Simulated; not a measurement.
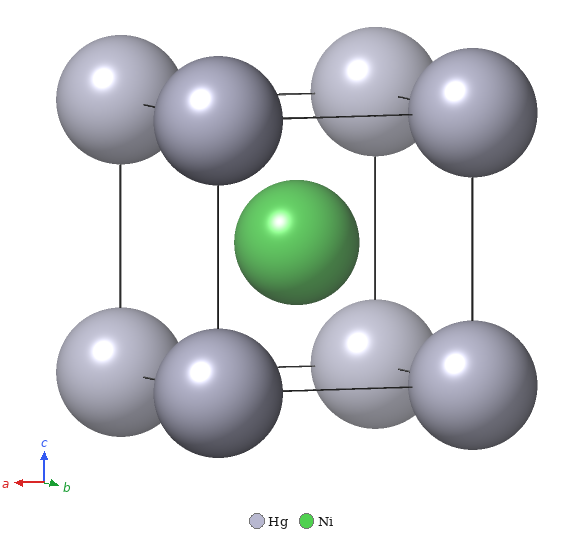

Shown here is a spheres-only view of the crystal, taken from a general direction. Lines trace the edges of the unit cell.

Edges and angles: a = 3.142 Å, b = 3.142 Å, c = 3.152 Å, α = 90.00°, β = 90.00°, γ = 90.00°.

**Work out the formula from the picture.**

NiHg. The cell holds 1 Ni, 1 Hg, counting shared atoms by their share.

**What is the undistorted parent?**

Strictly the space group is P4/mmm (No. 123, within 0.01 Å). It is a distorted form of a primitive cubic structure, space group Pm-3m (No. 221) within 0.25 Å: caesium chloride (CsCl, B2) type.

The cell started as a structure as deposited in the Crystallography Open Database. The geometry comes from a coarse first relaxation with DFT PBE, scalar-relativistic, plane waves, PAW.

Run time: a run of the PBE cell relaxation behind this (2 atoms in its input) needed 8 s of wall time on one thread (processor not recorded). The program was a development build.
